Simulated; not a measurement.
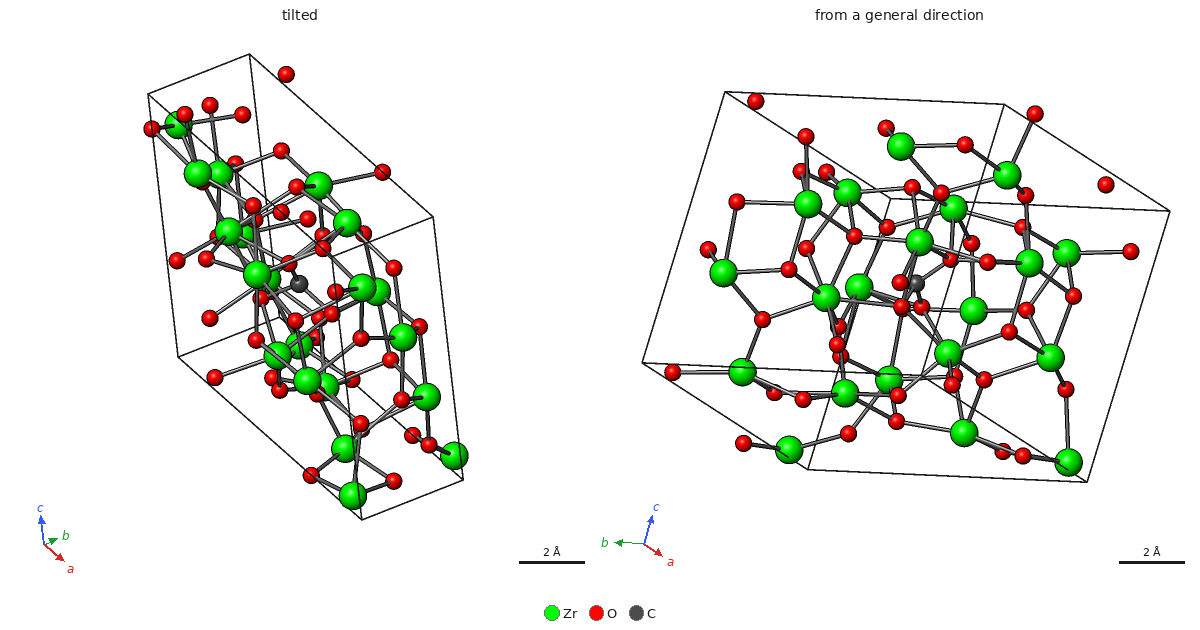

This ball-and-stick model is shown slightly off an axis and from a general direction. Atoms at the boundary of the supercell (the box) are drawn once for each face, edge or corner they touch. The host is ZrO$_{2}$, in a cell of 48 sites, and the cell carries a charge of +3.

**Name the defect and give its surroundings.**

An interstitial carbon atom. It is bonded to three O in a trigonal pyramidal arrangement at about 1.4 Å. Some metal-metal contacts may not be counted.

The calculation used an electronic-structure code, DFT PBE, scalar-relativistic, plane waves, PAW, with a cutoff energy of 420 eV, k-grid 2×2×2, Gaussian smearing of 0.01 eV, collinear spins.

**Does the defective cell carry a moment?**

Yes, a net moment of 1.0 μB per cell in this solution.

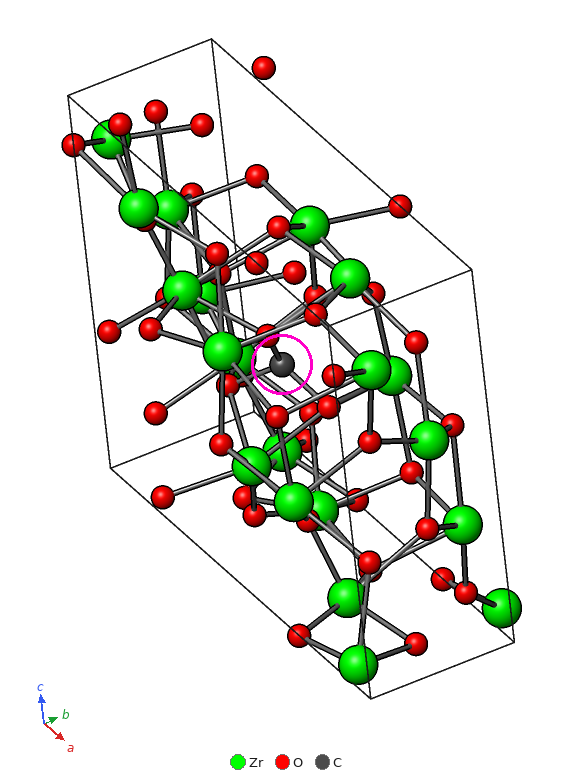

The same cell with a ring at the defect's site.

The atoms were relaxed in the host's cell with the program, DFT PBE, scalar-relativistic, plane waves, PAW.

Timing: the PBE relaxation behind this (49 atoms in its input) took 16 min of wall time on 4 threads of Intel Xeon Platinum 8375C (Ice Lake), with a peak memory of 3.1 GiB. The machine was shared, so the time is rough. The program was a development build.
